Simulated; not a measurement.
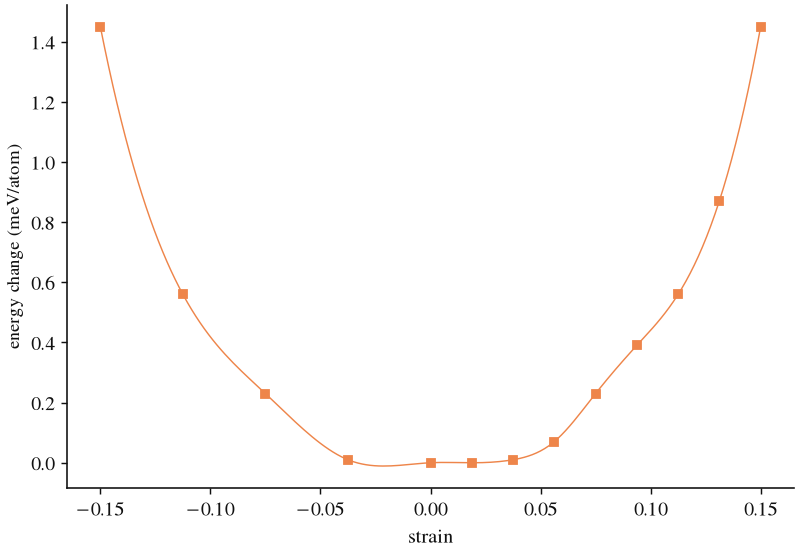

Plotted: energy change against strain.

Calculation: homogeneous strain of a crystal along one Voigt pattern with engineering shear, fractional coordinates fixed, by plane-wave density functional theory with PAW datasets, free energies less that of the undisturbed cell, pressure positive in compression; scalar-relativistic. Level: r2SCAN, no spin polarisation.

Question: For which of these solids was it computed?
A. AlRu, Pm-3m (No. 221), 13.4 Å³/atom, strain pattern [0, 0, 1, 0, 0, 0]
B. Sn, I4/mmm (No. 139), 29.5 Å³/atom, strain pattern [0, 0, 0, 0, 0, 1]
C. WSe₂, P-6m2 (No. 187), 52.9 Å³/atom, strain pattern [1, 1, 0, 0, 0, 0]

Answer: B, Sn: energy change from 0.00 meV/atom to 1.45 meV/atom. The others give: WSe₂, energy change from 0 meV/atom to 157 meV/atom; AlRu, energy change from −0.46 meV/atom to 8.59 meV/atom.

For AlRu, limits of the calculation: reference crystal is not relaxed.

For Sn, limits of the calculation: reference crystal is not relaxed.

For WSe₂, limits of the calculation: reference crystal is not relaxed.

Timing: 29 of the runs behind this (r2SCAN single point) took 3.3 to 94 s of wall time each (median 14 s), on one thread of various AMD EPYC and Intel Xeon processors. Launch command: `dft run input.yaml --threads 1 --pin off --max-ram 2560MiB --backend cpu --events-out ev --progress --plain --runs-dir out`. The hosts were shared, and the program was a development build.
